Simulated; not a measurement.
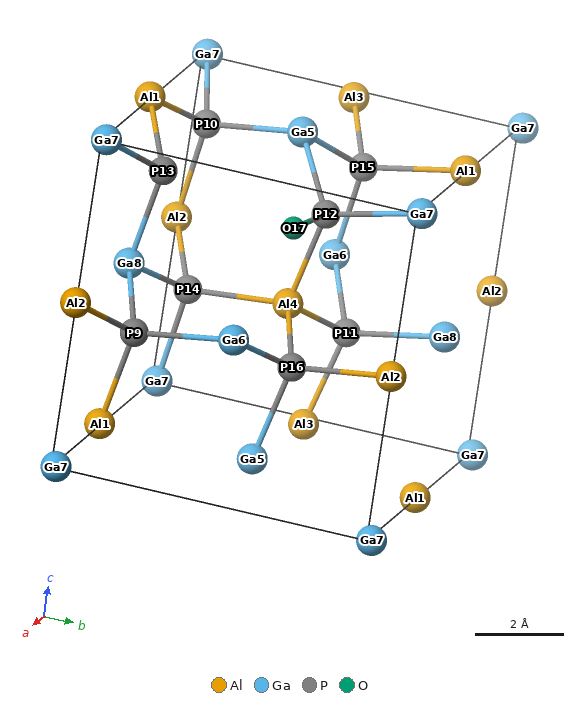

*The input geometry (ball-and-stick view of the cell of the calculation, seen slightly off an axis; atoms are numbered from 1 in the order of the input).*

# Nudged elastic band of Al4Ga4P8O (part 1 of 3)

Al4Ga4P8O (defect cell, 17 atoms in the cell), computed with DFT PBE, scalar-relativistic, plane waves, PAW, no spin polarisation.

The structure derives from a Materials Project entry. It belongs to a series of runs on one base structure; here: climbing-image band for the jump of O by 1.05 A. Figures and captions count atoms from 1; the log counts them from 0 in places.

## The program's output
```
Warning: neb: disabling space-group detection — the band's intermediate images generally break the endpoint symmetry, so no spatial operation reduces the k-mesh or symmetrises the density, except that a semilocal band can use its path's symmetry ahead of convergence; time reversal is kept, so that k and −k are solved as one point where they differ and the mesh holds both, and exact exchange and, on two spinor components, a DFT+U term hold to it where the run has them: on two components no moment then forms, and a state that bears one, which a typed moment (crystal.atoms[].spin; refused beside efield: under a hybrid functional) reaches, can lie lower, under hf by electronvolts; crystal.symmetry.detect: false (a key that needs symmetry detection or time reversal refuses this as the deck is read) with time_reversal: false beside it drops time reversal too
Engine: dft, x86_64-unknown-linux-gnu
Pseudopotentials: kind: paw
Pseudopotential: Al, paw, valence charge 3, recommended cutoff 420 eV (normal), Al.paw
Pseudopotential: Ga, paw, valence charge 13, recommended cutoff 420 eV (normal), Ga.paw
Pseudopotential: P, paw, valence charge 5, recommended cutoff 420 eV (normal), P.paw
Pseudopotential: O, paw, valence charge 6, recommended cutoff 420 eV (normal), O.paw
Functional definition: PBE
  parameter kappa = 0.804
  parameter beta = 0.06672455060314922
  exchange = pbe_x(kappa = kappa, mu = beta*pi^2/3)
  correlation = pbe_c(beta = beta)
parallel-image band execution: 3 concurrent image workers
NEB image 0
Crystal: 17 atoms, lattice volume = 334.068 Å³
Basis set: ecut = 420 eV, 6463 PW (Γ), exchange–correlation on 108×108×108 points (8 copies of the dense FFT grid, shifted against one another)
Bands: 72, of which v1, the nominal top of the filled ones, is band 55 counted from 1 (54 counted from 0)
Symmetry: 1 space group operations
k-points: 14 of 27 (time reversal used)
Non-local potential: Al, projectors of the file, l = 0: 2, l = 1: 2, l = 2: 1
Non-local potential: Ga, projectors of the file, l = 0: 2, l = 1: 2, l = 2: 3, l = 3: 1
Non-local potential: P, projectors of the file, l = 0: 2, l = 1: 2, l = 2: 2
Non-local potential: O, projectors of the file, l = 0: 2, l = 1: 2, l = 2: 1
PAW form: soft (Blöchl's): semilocal exchange-correlation on the pseudo side does not see the compensation charge
PAW one-centre angular grid: Al, 110 points (default); XC on 64 Gauss nodes
PAW one-centre angular grid: Ga, 590 points (default); XC on 64 Gauss nodes
PAW one-centre angular grid: P, 110 points (default); XC on 64 Gauss nodes
PAW one-centre angular grid: O, 110 points (default); XC on 64 Gauss nodes
Initial density: superposition of atomic densities (neutral atoms: chi_scale 0, normalization atom), corrected by the library's trained network
Initial wavefunctions: pseudopotential atomic-orbital guess
Functional: x = pbe(κ = 0.804, μ = 0.2195149727645171), c = pbe(β = 0.06672455060314922)
SCF iter   1: F=—  HF=-23902.490596 eV  |F-HF|=—  |Δ(HF+E_count)|=         —  Δρ=2.57e-3  dr2=4.05e-2  ethr=1.77e-3  ⟨swp⟩=8.9  Hψ=5367  notcnv=0  defer=21
preconditioner: auto → Resta (q_TF=auto, 2.267 Å⁻¹)  ε∞=4.0  [insulator: Δε(μ)=1.340 eV  Ē_g=12.313 eV  σ=0.020 eV  W_gap=1.00  n_scr=58 (ndim 8)  ℏωp=21.3 eV  f_vac=0.000  D(μ)=0.00/eV (n_scr^D=0)  ε∞_Penn≈4.0]
SCF iter   2: F=—  HF=-23902.483304 eV  |F-HF|=—  |Δ(HF+E_count)|=   7.29e-3  Δρ=1.49e-3  dr2=7.34e-3  ethr=3.69e-5  ⟨swp⟩=2.7  Hψ=2115  notcnv=0  defer=150
SCF iter   3: F=—  HF=-23902.482282 eV  |F-HF|=—  |Δ(HF+E_count)|=   1.02e-3  Δρ=5.92e-4  dr2=2.14e-3  ethr=6.67e-6  ⟨swp⟩=2.0  Hψ=1653  notcnv=0  defer=150
SCF iter   4: F=—  HF=-23902.482088 eV  |F-HF|=—  |Δ(HF+E_count)|=   1.94e-4  Δρ=1.72e-4  dr2=1.29e-4  ethr=1.95e-6  ⟨swp⟩=2.0  Hψ=1231  notcnv=0  defer=150
SCF iter   5: F=—  HF=-23902.482122 eV  |F-HF|=—  |Δ(HF+E_count)|=   3.46e-5  Δρ=5.00e-5  dr2=1.20e-5  ethr=1.18e-7  ⟨swp⟩=2.1  Hψ=1630  notcnv=0  defer=150
SCF iter   6: F=—  HF=-23902.482056 eV  |F-HF|=—  |Δ(HF+E_count)|=   6.59e-5  Δρ=2.45e-5  dr2=1.81e-6  ethr=1.09e-8  ⟨swp⟩=2.0  Hψ=1586  notcnv=0  defer=150
SCF iter   7: F=—  HF=-23902.482057 eV  |F-HF|=—  |Δ(HF+E_count)|=   7.83e-7  Δρ=1.02e-5  dr2=3.50e-7  ethr=1.64e-9  ⟨swp⟩=2.0  Hψ=1645  notcnv=0  defer=150
SCF iter   8: F=-23902.482057 eV  HF=-23902.482057 eV  |F-HF|=4.20e-8  |Δ(HF+E_count)|=   1.25e-7  Δρ=2.74e-6  dr2=3.14e-8  ethr=9.09e-11  ⟨swp⟩=5.0  Hψ=3558  notcnv=0
SCF 1 converged in 8 iterations: F = -23902.482057 eV  dr2 = 3.14e-8
  greatest PAW one-centre occupation: 0.994 electrons in one spin orbital (limit 2), on the Ga atom at site 5 (counted from 0), in its partial waves of l = 2
NSCF: frozen V_eff on 14 k-points
NEB image 4
SCF iter   1: F=—  HF=-23902.490459 eV  |F-HF|=—  |Δ(HF+E_count)|=         —  Δρ=2.57e-3  dr2=4.05e-2  ethr=1.77e-3  ⟨swp⟩=8.8  Hψ=5339  notcnv=0  defer=24
preconditioner: auto → Resta (q_TF=auto, 2.267 Å⁻¹)  ε∞=4.0  [insulator: Δε(μ)=1.341 eV  Ē_g=12.313 eV  σ=0.020 eV  W_gap=1.00  n_scr=58 (ndim 8)  ℏωp=21.3 eV  f_vac=0.000  D(μ)=0.00/eV (n_scr^D=0)  ε∞_Penn≈4.0]
SCF iter   2: F=—  HF=-23902.483285 eV  |F-HF|=—  |Δ(HF+E_count)|=   7.17e-3  Δρ=1.49e-3  dr2=7.28e-3  ethr=3.68e-5  ⟨swp⟩=2.9  Hψ=2125  notcnv=0  defer=150
SCF iter   3: F=—  HF=-23902.482282 eV  |F-HF|=—  |Δ(HF+E_count)|=   1.00e-3  Δρ=5.91e-4  dr2=2.13e-3  ethr=6.62e-6  ⟨swp⟩=2.0  Hψ=1653  notcnv=0  defer=150
SCF iter   4: F=—  HF=-23902.482090 eV  |F-HF|=—  |Δ(HF+E_count)|=   1.92e-4  Δρ=1.72e-4  dr2=1.30e-4  ethr=1.93e-6  ⟨swp⟩=2.0  Hψ=1346  notcnv=0  defer=150
SCF iter   5: F=—  HF=-23902.482125 eV  |F-HF|=—  |Δ(HF+E_count)|=   3.48e-5  Δρ=4.94e-5  dr2=1.16e-5  ethr=1.18e-7  ⟨swp⟩=2.1  Hψ=1629  notcnv=0  defer=150
SCF iter   6: F=—  HF=-23902.482056 eV  |F-HF|=—  |Δ(HF+E_count)|=   6.83e-5  Δρ=2.43e-5  dr2=1.80e-6  ethr=1.06e-8  ⟨swp⟩=2.0  Hψ=1580  notcnv=0  defer=150
SCF iter   7: F=—  HF=-23902.482057 eV  |F-HF|=—  |Δ(HF+E_count)|=   7.83e-7  Δρ=1.02e-5  dr2=3.45e-7  ethr=1.64e-9  ⟨swp⟩=2.0  Hψ=1630  notcnv=0  defer=150
SCF iter   8: F=-23902.482057 eV  HF=-23902.482057 eV  |F-HF|=4.15e-8  |Δ(HF+E_count)|=   1.21e-7  Δρ=2.71e-6  dr2=3.06e-8  ethr=9.09e-11  ⟨swp⟩=5.0  Hψ=3556  notcnv=0
SCF 2 converged in 8 iterations: F = -23902.482057 eV  dr2 = 3.06e-8
NSCF: frozen V_eff on 14 k-points
NEB end point (image 0): max|allowed force component| = 3.850e-3 eV/Å (the criterion of neb.relax_end_points is 1.000e-2)
NEB end point (image 4): max|allowed force component| = 3.851e-3 eV/Å (the criterion of neb.relax_end_points is 1.000e-2)
NEB image 1
SCF iter   1: F=—  HF=-23900.992562 eV  |F-HF|=—  |Δ(HF+E_count)|=         —  Δρ=3.03e-3  dr2=4.39e-2  ethr=1.77e-3  ⟨swp⟩=8.9  Hψ=5389  notcnv=0  defer=14
preconditioner: auto → Resta (q_TF=auto, 2.267 Å⁻¹)  ε∞=4.1  [insulator: Δε(μ)=0.860 eV  Ē_g=12.088 eV  σ=0.020 eV  W_gap=1.00  n_scr=58 (ndim 8)  ℏωp=21.1 eV  f_vac=0.000  D(μ)=0.00/eV (n_scr^D=0)  ε∞_Penn≈4.1]
SCF iter   2: F=—  HF=-23900.984448 eV  |F-HF|=—  |Δ(HF+E_count)|=   8.11e-3  Δρ=1.61e-3  dr2=1.03e-2  ethr=3.99e-5  ⟨swp⟩=2.9  Hψ=1661  notcnv=0  defer=155
SCF iter   3: F=—  HF=-23900.983579 eV  |F-HF|=—  |Δ(HF+E_count)|=   8.69e-4  Δρ=7.32e-4  dr2=1.88e-3  ethr=9.35e-6  ⟨swp⟩=2.0  Hψ=1706  notcnv=0  defer=155
SCF iter   4: F=—  HF=-23900.983361 eV  |F-HF|=—  |Δ(HF+E_count)|=   2.18e-4  Δρ=2.65e-4  dr2=2.44e-4  ethr=1.71e-6  ⟨swp⟩=3.0  Hψ=1652  notcnv=0  defer=155
SCF iter   5: F=—  HF=-23900.983391 eV  |F-HF|=—  |Δ(HF+E_count)|=   3.05e-5  Δρ=6.69e-5  dr2=1.86e-5  ethr=2.22e-7  ⟨swp⟩=2.1  Hψ=1632  notcnv=0  defer=155
SCF iter   6: F=—  HF=-23900.983371 eV  |F-HF|=—  |Δ(HF+E_count)|=   2.07e-5  Δρ=2.55e-5  dr2=2.53e-6  ethr=1.69e-8  ⟨swp⟩=2.0  Hψ=1500  notcnv=0  defer=155
SCF iter   7: F=—  HF=-23900.983373 eV  |F-HF|=—  |Δ(HF+E_count)|=   2.22e-6  Δρ=1.26e-5  dr2=4.45e-7  ethr=2.30e-9  ⟨swp⟩=2.7  Hψ=1642  notcnv=0  defer=155
SCF iter   8: F=-23900.983373 eV  HF=-23900.983373 eV  |F-HF|=2.64e-8  |Δ(HF+E_count)|=   1.78e-7  Δρ=3.66e-6  dr2=4.44e-8  ethr=9.09e-11  ⟨swp⟩=5.3  Hψ=3820  notcnv=0
SCF 3 converged in 8 iterations: F = -23900.983373 eV  dr2 = 4.44e-8
NEB image 2
SCF iter   1: F=—  HF=-23899.004728 eV  |F-HF|=—  |Δ(HF+E_count)|=         —  Δρ=3.54e-3  dr2=1.00e-1  ethr=1.77e-3  ⟨swp⟩=8.9  Hψ=5338  notcnv=0  defer=22
preconditioner: auto → Kerker (q_TF=auto, 2.267 Å⁻¹)  [metal: Δε(μ)=0.017 eV  Ē_g=12.046 eV  σ=0.020 eV  W_gap=0.46  n_scr=58 (ndim 8)  ℏωp=21.1 eV  f_vac=0.000  D(μ)=8.21/eV (n_scr^D=58)]
SCF iter   2: F=—  HF=-23898.990301 eV  |F-HF|=—  |Δ(HF+E_count)|=   1.44e-2  Δρ=1.96e-3  dr2=3.08e-2  ethr=9.09e-5  ⟨swp⟩=2.3  Hψ=1405  notcnv=0  defer=145
preconditioner: auto → Resta (q_TF=auto, 2.267 Å⁻¹)  ε∞=4.1  [insulator: Δε(μ)=0.025 eV  Ē_g=12.048 eV  σ=0.020 eV  W_gap=0.51  n_scr=58 (ndim 8)  ℏωp=21.1 eV  f_vac=0.000  D(μ)=6.38/eV (n_scr^D=26)  ε∞_Penn≈4.1]
SCF iter   3: F=—  HF=-23898.985437 eV  |F-HF|=—  |Δ(HF+E_count)|=   4.86e-3  Δρ=1.42e-3  dr2=9.76e-3  ethr=2.80e-5  ⟨swp⟩=3.0  Hψ=1750  notcnv=0  defer=147
SCF iter   4: F=—  HF=-23898.983690 eV  |F-HF|=—  |Δ(HF+E_count)|=   1.75e-3  Δρ=4.13e-4  dr2=1.33e-3  ethr=8.88e-6  ⟨swp⟩=2.8  Hψ=1705  notcnv=0  defer=147
SCF iter   5: F=—  HF=-23898.983517 eV  |F-HF|=—  |Δ(HF+E_count)|=   1.73e-4  Δρ=1.97e-4  dr2=1.91e-4  ethr=1.21e-6  ⟨swp⟩=2.4  Hψ=1642  notcnv=0  defer=147
SCF iter   6: F=—  HF=-23898.983529 eV  |F-HF|=—  |Δ(HF+E_count)|=   1.25e-5  Δρ=7.05e-5  dr2=1.80e-5  ethr=1.73e-7  ⟨swp⟩=2.6  Hψ=1651  notcnv=0  defer=147
SCF iter   7: F=—  HF=-23898.983469 eV  |F-HF|=—  |Δ(HF+E_count)|=   6.08e-5  Δρ=2.93e-5  dr2=2.69e-6  ethr=1.63e-8  ⟨swp⟩=2.3  Hψ=1759  notcnv=0  defer=147
SCF iter   8: F=—  HF=-23898.983468 eV  |F-HF|=—  |Δ(HF+E_count)|=   1.03e-6  Δρ=1.03e-5  dr2=4.19e-7  ethr=2.44e-9  ⟨swp⟩=2.0  Hψ=1636  notcnv=0  defer=147
SCF iter   9: F=-23898.983468 eV  HF=-23898.983468 eV  |F-HF|=2.77e-8  |Δ(HF+E_count)|=   2.01e-7  Δρ=2.70e-6  dr2=3.73e-8  ethr=9.09e-11  ⟨swp⟩=5.9  Hψ=3610  notcnv=0
SCF 4 converged in 9 iterations: F = -23898.983468 eV  dr2 = 3.73e-8
  greatest PAW one-centre occupation: 0.994 electrons in one spin orbital (limit 2), on the Ga atom at site 4 (counted from 0), in its partial waves of l = 2
NEB image 3
SCF iter   1: F=—  HF=-23900.992968 eV  |F-HF|=—  |Δ(HF+E_count)|=         —  Δρ=3.03e-3  dr2=4.40e-2  ethr=1.77e-3  ⟨swp⟩=8.9  Hψ=5354  notcnv=0  defer=15
SCF iter   2: F=—  HF=-23900.984438 eV  |F-HF|=—  |Δ(HF+E_count)|=   8.53e-3  Δρ=1.61e-3  dr2=1.03e-2  ethr=4.00e-5  ⟨swp⟩=2.9  Hψ=1696  notcnv=0  defer=155
SCF iter   3: F=—  HF=-23900.983567 eV  |F-HF|=—  |Δ(HF+E_count)|=   8.71e-4  Δρ=7.25e-4  dr2=1.85e-3  ethr=9.35e-6  ⟨swp⟩=2.0  Hψ=1706  notcnv=0  defer=155
SCF iter   4: F=—  HF=-23900.983356 eV  |F-HF|=—  |Δ(HF+E_count)|=   2.11e-4  Δρ=2.66e-4  dr2=2.44e-4  ethr=1.68e-6  ⟨swp⟩=2.9  Hψ=1649  notcnv=0  defer=155
SCF iter   5: F=—  HF=-23900.983388 eV  |F-HF|=—  |Δ(HF+E_count)|=   3.20e-5  Δρ=6.65e-5  dr2=1.83e-5  ethr=2.22e-7  ⟨swp⟩=2.3  Hψ=1635  notcnv=0  defer=155
SCF iter   6: F=—  HF=-23900.983371 eV  |F-HF|=—  |Δ(HF+E_count)|=   1.74e-5  Δρ=2.52e-5  dr2=2.49e-6  ethr=1.67e-8  ⟨swp⟩=2.1  Hψ=1493  notcnv=0  defer=155
SCF iter   7: F=—  HF=-23900.983373 eV  |F-HF|=—  |Δ(HF+E_count)|=   2.20e-6  Δρ=1.26e-5  dr2=4.44e-7  ethr=2.27e-9  ⟨swp⟩=2.7  Hψ=1656  notcnv=0  defer=155
SCF iter   8: F=-23900.983373 eV  HF=-23900.983373 eV  |F-HF|=2.85e-8  |Δ(HF+E_count)|=   1.82e-7  Δρ=3.61e-6  dr2=4.34e-8  ethr=9.09e-11  ⟨swp⟩=5.2  Hψ=3819  notcnv=0
SCF 5 converged in 8 iterations: F = -23900.983373 eV  dr2 = 4.34e-8
NEB iter   1: max|band force component| = 1.495e1 eV/Å  barrier→ = 3.4986 eV  barrier← = 3.4986 eV  Δτ_max = 0.1980 Å  (41 SCF iters)
NEB image 1
Initial density: handed on by an earlier stage of this run
Initial wavefunctions: those handed on with the density
iter 1 solved again at ethr=1.12e-4 eV; its pass at ethr=3.10e-3 eV (dr2=1.23e-1 eV) is discarded
SCF iter   1: F=—  HF=-23901.875523 eV  |F-HF|=—  |Δ(HF+E_count)|=         —  Δρ=7.33e-3  dr2=1.27e-1  ethr=1.12e-4  ⟨swp⟩=5.8  Hψ=5445  notcnv=0  defer=3
preconditioner: auto → Resta (q_TF=auto, 2.267 Å⁻¹)  ε∞=4.0  [insulator: Δε(μ)=1.273 eV  Ē_g=12.325 eV  σ=0.020 eV  W_gap=1.00  n_scr=58 (ndim 8)  ℏωp=21.3 eV  f_vac=0.000  D(μ)=0.00/eV (n_scr^D=0)  ε∞_Penn≈4.0]
SCF iter   2: F=—  HF=-23901.857532 eV  |F-HF|=—  |Δ(HF+E_count)|=   1.80e-2  Δρ=3.69e-3  dr2=2.86e-2  ethr=1.12e-4  ⟨swp⟩=3.4  Hψ=2183  notcnv=0  defer=1
SCF iter   3: F=—  HF=-23901.856339 eV  |F-HF|=—  |Δ(HF+E_count)|=   1.19e-3  Δρ=1.66e-3  dr2=7.16e-3  ethr=2.60e-5  ⟨swp⟩=3.9  Hψ=2229  notcnv=0  defer=2
SCF iter   4: F=—  HF=-23901.855112 eV  |F-HF|=—  |Δ(HF+E_count)|=   1.23e-3  Δρ=3.25e-4  dr2=3.54e-4  ethr=6.51e-6  ⟨swp⟩=3.1  Hψ=2034  notcnv=0  defer=1
SCF iter   5: F=—  HF=-23901.855182 eV  |F-HF|=—  |Δ(HF+E_count)|=   6.92e-5  Δρ=9.65e-5  dr2=3.18e-5  ethr=3.21e-7  ⟨swp⟩=2.6  Hψ=1824  notcnv=0  defer=1
SCF iter   6: F=—  HF=-23901.855153 eV  |F-HF|=—  |Δ(HF+E_count)|=   2.89e-5  Δρ=4.06e-5  dr2=4.96e-6  ethr=2.89e-8  ⟨swp⟩=2.6  Hψ=1767  notcnv=0  defer=1
SCF iter   7: F=—  HF=-23901.855151 eV  |F-HF|=—  |Δ(HF+E_count)|=   1.49e-6  Δρ=1.53e-5  dr2=7.07e-7  ethr=4.51e-9  ⟨swp⟩=2.0  Hψ=1779  notcnv=0  defer=1
SCF iter   8: F=-23901.855152 eV  HF=-23901.855152 eV  |F-HF|=6.62e-8  |Δ(HF+E_count)|=   3.59e-7  Δρ=3.59e-6  dr2=5.23e-8  ethr=9.09e-11  ⟨swp⟩=4.0  Hψ=4100  notcnv=0
SCF 6 converged in 8 iterations: F = -23901.855152 eV  dr2 = 5.23e-8
NEB image 2
iter 1 solved again at ethr=1.58e-4 eV; its pass at ethr=3.10e-3 eV (dr2=1.74e-1 eV) is discarded
```

Cost: a run of the PBE path search behind this (17 atoms in its input) took 7.3 min of wall time on 4 threads of AMD EPYC 7R43 (Zen 3), with a peak memory of 2 GiB. Command: `dft run input.yaml --threads 4 --pin off --max-ram 8192MiB --backend cpu --events-out ev --progress --plain --runs-dir out`. The host was shared with other jobs. The program was a development build.
